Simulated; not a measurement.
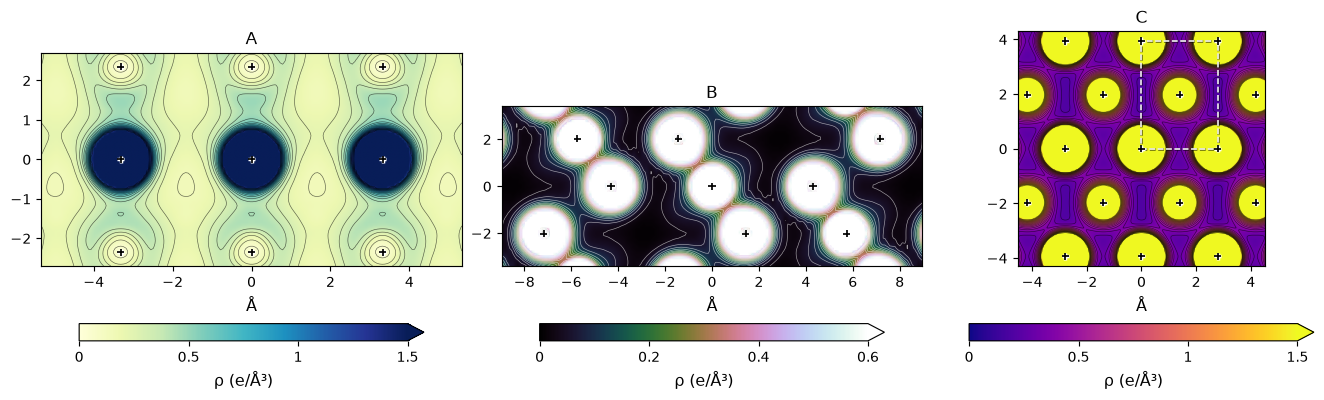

The valence pseudo-density of 3 systems, each on a plane through atoms (crosses mark nuclei in the plane).

Theory: Kohn-Sham DFT of a periodic cell, PBE, built-in PAW.

System 1: NiCl2, the (110) plane of the conventional cell. Space group R-3m; not relaxed (largest force 1.1 eV/Å); computed pressure about −4 GPa in this cell; spin-polarised.

```
Ni Cl
1.0
     3.51922    0.00000    0.00000
    -1.75961    3.04773    0.00000
     0.00000    0.00000   17.21865
Ni Cl
3 6
Direct
  0.00000 0.00000 0.00000
  0.66667 0.33333 0.33333
  0.33333 0.66667 0.66667
  0.66667 0.33333 0.08333
  0.33333 0.66667 0.41667
  0.00000 0.00000 0.75000
  0.00000 0.00000 0.25000
  0.66667 0.33333 0.58333
  0.33333 0.66667 0.91667
```

System 2: SiNi, the (100) plane of the conventional cell. Space group Pmmn; a structure from a database of computed crystals, not necessarily the ambient phase; the program warned that a starting moment wasn't kept; spin-polarised, but the moments vanished.

System 3: HfN, the (110) plane of the conventional cell. Space group Pm-3m; a generated structure, not necessarily the stable one; computed pressure about 11 GPa in this cell.

```
CELL_PARAMETERS angstrom
2.78685 0.00000 0.00000
0.00000 2.78685 0.00000
0.00000 0.00000 2.78685
ATOMIC_POSITIONS crystal
Hf 0.50000 0.50000 0.50000
N 0.00000 0.00000 0.00000
```

Q: Which map belongs to which system?

A: Panel A is system 2, SiNi: the plane holds Ni and Si. Si–Ni (2.35 Å): ρ at the midpoint is about 0.47 e/Å³. Panel B is system 1, NiCl2: the plane holds Ni and Cl. Ni–Cl (2.49 Å): the density is about 0.36 e/Å³ at the midpoint, with its minimum of 0.32 e/Å³ about 1.1 Å from Ni. Panel C is system 3, HfN: the plane holds Hf and N. Hf–N (2.41 Å): the density is about 0.38 e/Å³ at the midpoint.

Wall times: PBE single point (2 runs, 2 to 3 atoms), 1.1 to 13 s each on 1 to 2 threads; PBE cell relaxation (4 atoms), 80 s on 2 threads. They ran on Arm Neoverse V1 or Intel Xeon at 2.3 GHz. Launch command of the longest: `dft run input.yaml --threads 2 --pin off --max-ram 5632MiB --backend cpu --events-out ev --progress --plain --runs-dir out`. This isn't a like-for-like benchmark. The hosts were shared, so the times are rough. The program was a development build.
